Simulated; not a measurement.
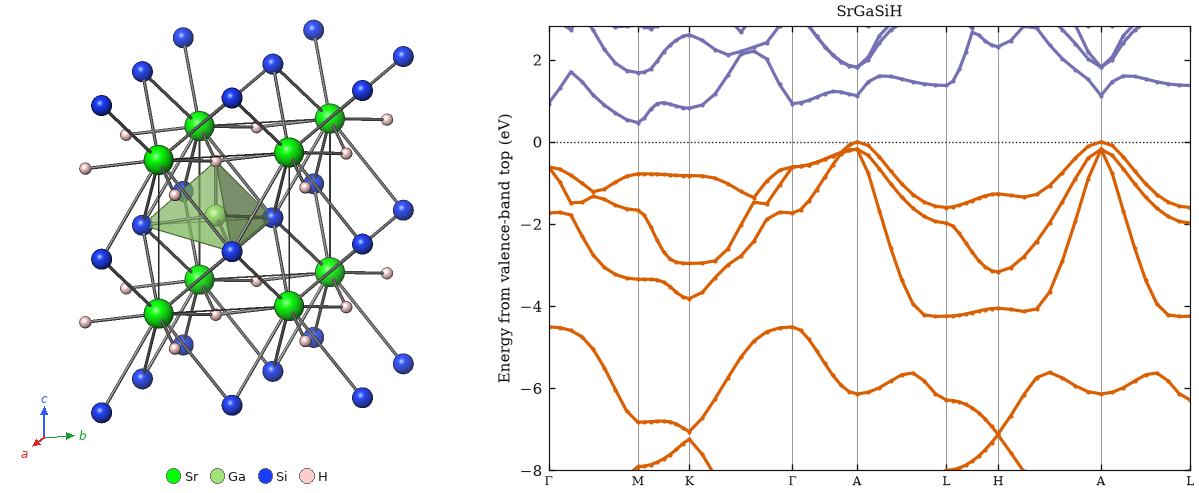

Band structure of SrGaSiH, space group P3m1, 4 atoms in the cell, beside the structure. Level of theory: DFT, PBE, PAW with the program's default frozen-core files, scalar-relativistic, no spin polarisation, 7×7×6 k mesh, 420 eV cutoff. Energies are counted from the top of the valence band. The path runs straight from each named point to the next.

A semiconductor. The gap along this path is 0.47 eV and indirect, from the valence-band top at A to the conduction-band bottom at M; the smallest direct gap is 1.13 eV, at A. The top valence level at A is a single band, not degenerate (spin aside). The next level lies only 0.18 eV lower. The direct gaps are 2.97 eV at L, 1.13 eV at A and 3.58 eV at H.

The run behind this (4 atoms in its input) took 39 s of wall time on one thread (processor not recorded). The program was a development build.
